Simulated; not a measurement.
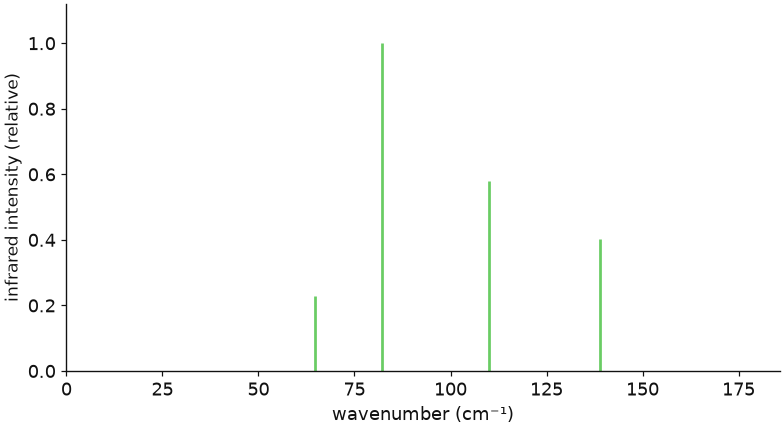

The plot gives the computed infrared spectrum of the zone-centre phonons. The spectrum is scaled to its strongest line. These are zero-field (TO) frequencies; inactive modes don't show.

Computed with an electronic-structure code: perturbation theory at the zone centre of a relaxed insulator, optical modes (intensities summed over a level), dielectric tensors and Born charges, a negative frequency is imaginary, spin-unpolarised plane waves. Level: PBEsol.

Question: For which of these solids was it computed?
A. MgSiP₂, I-42d (No. 122), 20.7 Å³/atom
B. K₃As, P6_3/mmc (No. 194), 36.5 Å³/atom
C. CaHCl, P4/nmm (No. 129), 16.0 Å³/atom
D. BaLiF₃, Pm-3m (No. 221), 12.4 Å³/atom

Answer: B, K₃As: strongest line at 82.0, highest clear line at 139.0 cm⁻¹. The others give: MgSiP₂, strongest line at 479.5, highest clear line at 479.5 cm⁻¹; BaLiF₃, strongest line at 126.2, highest clear line at 383.9 cm⁻¹; CaHCl, strongest line at 830.0, highest clear line at 1022.5 cm⁻¹.

For K₃As, limits of the calculation: response not fully shown to be converged on the k mesh.

Run times: 4 timed runs behind this (PBEsol phonon) took 29 s to 5.1 min of wall time each, on 2 threads of AMD EPYC 7R13 (Zen 3). Launch command of the longest: `dft run input.yaml --threads 2 --pin off --max-ram 29491MiB --backend cpu --events-out ev --progress --plain --runs-dir out`. The hosts were shared, and the program was a development build.
